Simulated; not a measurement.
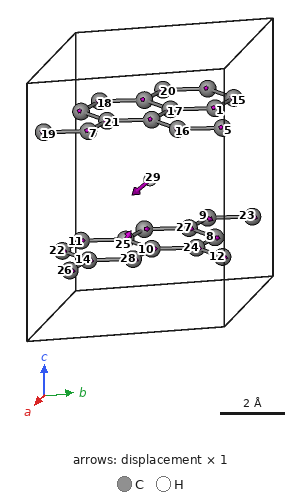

This is a relaxation of a defect cell of composition HC$_{28}$. The starting structure is drawn; purple arrows show the displacements, at their true length.

The picture is a ball-and-stick view of the cell of the calculation (origin shifted), seen slightly off an axis.

Case: H interstitial, charge +0, atoms relaxed.

All numbers below come from an electronic-structure code, DFT PBE, scalar-relativistic, plane waves, PAW. (plane-wave cutoff 420 eV; k-point mesh 4 × 4 × 3; occupations gaussian; smearing width 0.1 eV; no spin polarisation; atoms relaxed in a fixed cell; force threshold 0.02 eV/Å; at most 60 steps)

### What did the optimiser do to the structure, and how much energy did it gain?

After 11 accepted moves (12 points after the start) the energy has fallen by 1.533 eV per cell of the calculation. The largest force component goes from 0.33 to 0.019 eV/Å. 1 step only repeated the SCF at the same geometry. The H atom moves most: 0.88 Å along [−2 −3 −2]. By element the largest moves are H 0.88 Å, C 0.36 Å. The cell stays as it was. Near-neighbour distances that change, for instance: C–H 2.191 → 1.129 Å, C–C 1.424 → 1.491 Å, C–C 1.424 → 1.406 Å, C–C 1.424 → 1.435 Å. New near contacts form, among them: C–H (2.19 → 1.13 Å). Bond angles that change, for instance: C–C–C 120.0° → 115.8°.

Limits of the set-up: the periodic images lie only 6.5 Å apart, so the values are limited by the cell's size.

The PBE relaxation behind this (29 atoms in its input) needed 14 min on 4 threads of AMD EPYC (Zen 3), with a peak memory of 1.2 GiB. Command: `dft run input.yaml --threads 4 --pin off --max-ram 10240MiB --backend cpu --events-out ev --progress --plain --runs-dir out`. The host was shared, so the time is rough. The program was a development build.
